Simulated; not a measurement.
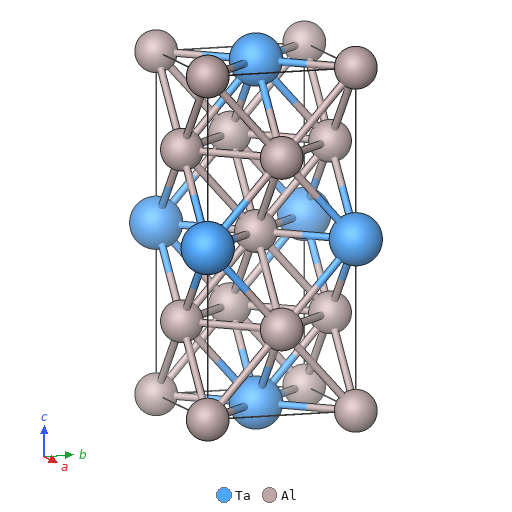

System: TaAl₃, space group I4/mmm (No. 139). The picture shows the conventional cell.

Structure:
```cif
data_structure
_symmetry_space_group_name_H-M 'P 1'
_symmetry_Int_Tables_number 1
_cell_length_a 5.0421
_cell_length_b 5.0421
_cell_length_c 5.0421
_cell_angle_alpha 135.357
_cell_angle_beta 135.357
_cell_angle_gamma 64.976
_cell_volume 62.39
loop_
_atom_site_label
_atom_site_type_symbol
_atom_site_fract_x
_atom_site_fract_y
_atom_site_fract_z
_atom_site_occupancy
Ta1 Ta 0.50000 0.50000 0.00000 1
Al1 Al 0.00000 0.00000 0.00000 1
Al2 Al 0.75000 0.25000 0.50000 1
Al3 Al 0.25000 0.75000 0.50000 1
```

Computed with an electronic-structure code: harmonic phonon frequencies at the zone centre with atoms at rest in the given cell, without the long-range term of polar modes, the three translations left out, imaginary frequencies are negative; plane waves with PAW datasets, Γ-centred k mesh. Level: PBEsol, no spin polarisation.

- wave cutoff: 420 eV
- k mesh: 16×16×16
- occupations: Fermi–Dirac
- smearing width: 0.15 eV
- pressure: 0 GPa
- phonon method: linear response

Predict the zone-centre optical phonon frequencies (the three acoustic modes are left out).

No frequency is imaginary, so the structure is stable to these displacements (zone-boundary modes weren't tested here). The highest mode lies at 359.4 cm⁻¹. The optical modes lie at 163.6, 207.4 (×2), 286.4, 313.2, 334.4 (×2), 359.4 (×2) cm⁻¹.

```tsv
frequency (cm⁻¹)
163.6
207.4
207.4
286.4
313.2
334.4
334.4
359.4
359.4
```

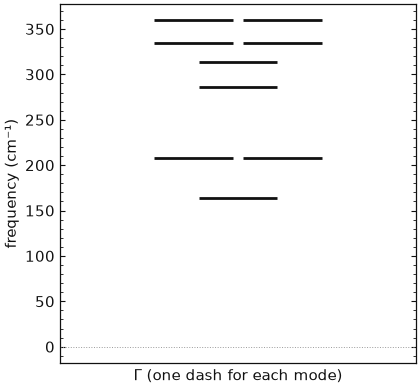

Note: metal sensitive to the k mesh.

Time and hardware: a run of the PBEsol phonon calculation behind this took 7.4 min on one thread of Arm Neoverse V1, with a peak memory of 2.1 GiB. The command was `dft run input.yaml --threads 1 --pin off --max-ram 3072MiB --backend cpu --events-out ev --progress --plain --runs-dir out`. The host was shared, so the time is rough. The program was a development build.
